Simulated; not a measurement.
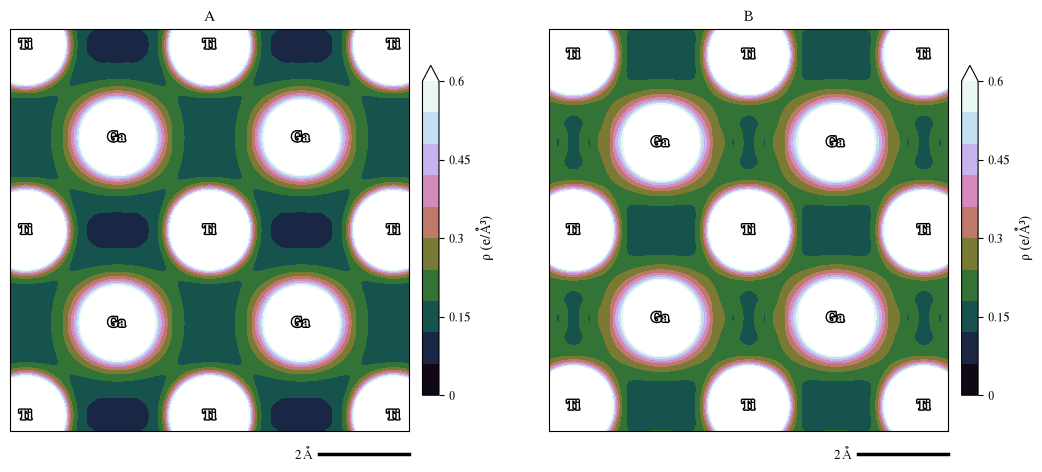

TiGa. The valence electron density of two cells that differ in size and shape, on the (11̄0) plane of each (indices in the axes of the calculation cell), at one length scale and on one colour scale; one has 14.8 and the other 17.3 Å³ an atom.

These are results of DFT PBE, scalar-relativistic, plane waves, PAW, not measurements.

The larger cell:

```yaml
crystal:
  lattice:
    - [2.91266, 0.00000, 0.00000]
    - [0.00000, 2.91266, 0.00000]
    - [0.00000, 0.00000, 4.08447]
  atoms:
    - { symbol: Ti, position: [0.50000, 0.50000, 0.50000] }
    - { symbol: Ga, position: [0.00000, 0.00000, 0.00000] }
```

The smaller cell: a = 2.758 Å, b = 2.758 Å, c = 3.892 Å, α = 90.00°, β = 90.00°, γ = 90.00°.

Which is the denser cell? Describe the effect of the change.

Answer. Panel B is the smaller cell, by 15 % in volume. From the larger cell to the smaller, the shortest Ti–Ga contact goes from 2.90 to 2.76 Å, and the density at its midpoint from 0.19 to 0.23 e/Å³; the pressure goes from −9 to 8 GPa.

Cost: of two timed runs behind this (PBE fixed-volume relaxation; inputs of 2 atoms), the shorter took 19 s of wall time and the longer 20 s, on one thread of Intel Xeon Platinum 8488C (Sapphire Rapids). The hosts were shared, and the program was a development build.
